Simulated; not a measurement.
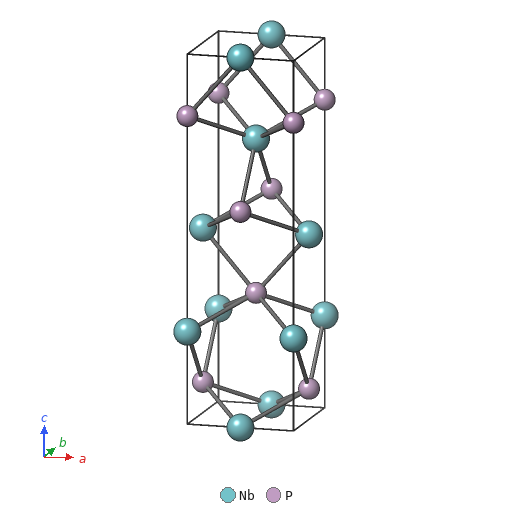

System: NbP, space group I4_1md (No. 109). The picture shows the conventional cell.

Starting cell:
```xyz
4
Lattice="-1.6749 1.6749 5.7401 1.6749 -1.6749 5.7401 1.6749 1.6749 -5.7401" Properties=species:S:1:pos:R:3 pbc="T T T"
Nb    1.6749    0.0000    2.8687
Nb    0.0000    0.0000    5.7387
P     0.0000    1.6749    3.8200
P     0.0000    0.0000    0.9500
```

Calculation: plane-wave DFT, no spin polarisation; energies at scaled volumes of the given cell, shape and fractions fixed, counted from the fit's minimum, third-order Birch-Murnaghan fit. Level: PBE.

```
       setting        value
        k mesh     11×11×11
   occupations  Fermi–Dirac
smearing width      0.05 eV
    potentials   built-in PAW
   wave cutoff       420 eV
density cutoff      1680 eV
```

Predict the energy and pressure against volume. The volume takes the values 15.14, 15.46, 15.78, 16.10, 16.43, 16.75, 17.07 Å³/atom.

A third-order Birch–Murnaghan fit gives V0 = 16.01 Å³/atom, B0 = 190 GPa and B′ = 4.3. The energy is 31.18 meV/atom at volume 15.14 Å³/atom and 36.97 meV/atom at 17.07 Å³/atom; the lowest computed point is at volume 16.10 Å³/atom (0.31 meV/atom). The pressure falls from 12.01 GPa at volume 15.14 Å³/atom to −10.57 GPa at 17.07 Å³/atom, and changes sign near 16.01 Å³/atom.

```csv
volume (Å³/atom),energy (meV/atom),pressure (GPa)
15.14,31.18,12.01
15.46,11.98,7.18
15.78,2.00,2.83
16.10,0.31,-1.08
16.43,6.07,-4.59
16.75,18.51,-7.74
17.07,36.97,-10.57
```

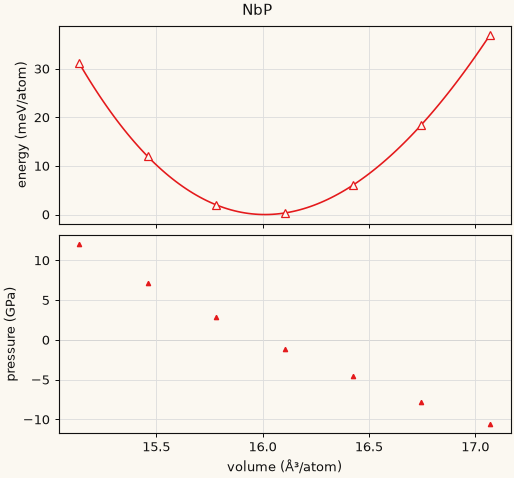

Limits of the calculation: shape and atomic fractions are frozen while scaling, which makes layered, chain and framework solids too stiff.

The PBE equation of state behind this (4 atoms in its input) needed 34 s on 2 threads of Intel Xeon 6975P-C (Granite Rapids). The host was shared, so the time is rough. The program was a development build.
